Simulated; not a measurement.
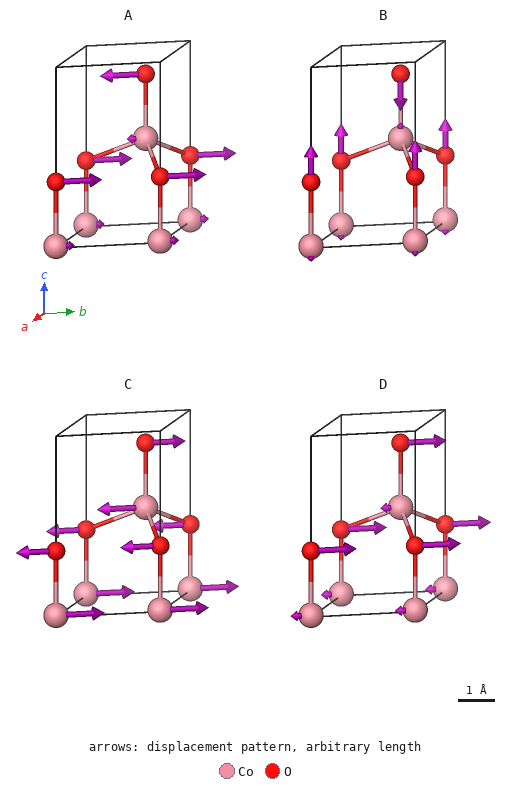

Four optical modes of solid CoO at the zone centre, in no order (one member of each degenerate set). Displacements are drawn as purple arrows; their common scale and sign are arbitrary. A ball-and-stick model of the cell of the calculation, seen slightly off an axis.

Level of theory: DFT PBEsol, scalar-relativistic, plane waves, PAW. Set-up: plane-wave cutoff 420 eV; k-point mesh 18 × 18 × 10; occupations gaussian; smearing width 0.15 eV; collinear spin.

Q: Order them from the lowest to the highest frequency (imaginary ones first).

A: C (42 cm⁻¹), D (328 cm⁻¹), A (396 cm⁻¹), B (508 cm⁻¹). C, E₂: All motion is along b; atoms of one kind move against one another, with no net shift of any sublattice; it mainly bends the Co–O bonds; the kinetic energy is shared as Co 84 %, O 16 %. D, E₁: The O sublattice moves against the Co sublattice, along b; it stretches the Co–O bonds (1.92 Å); the kinetic energy is shared as O 79 %, Co 21 %. A, E₂: All motion is along b; atoms of one kind move against one another, with no net shift of any sublattice; it stretches the Co–O bonds (1.92 Å); the kinetic energy is shared as O 84 %, Co 16 %. B, B₁: All motion is along c; atoms of one kind move against one another, with no net shift of any sublattice; it stretches short Co–O bonds (1.87 Å); the kinetic energy is shared as O 88 %, Co 12 %. The crystal is metallic in this run.

The PBEsol phonon run behind this took 7.4 min of wall time on 2 threads of Intel Xeon 6975P-C (Granite Rapids), with a peak memory of 2.1 GiB. Launch command: `dft run input.yaml --threads 2 --pin off --max-ram 5120MiB --backend cpu --events-out ev --progress --plain --runs-dir out`. The host was shared with other jobs. The program was a development build.
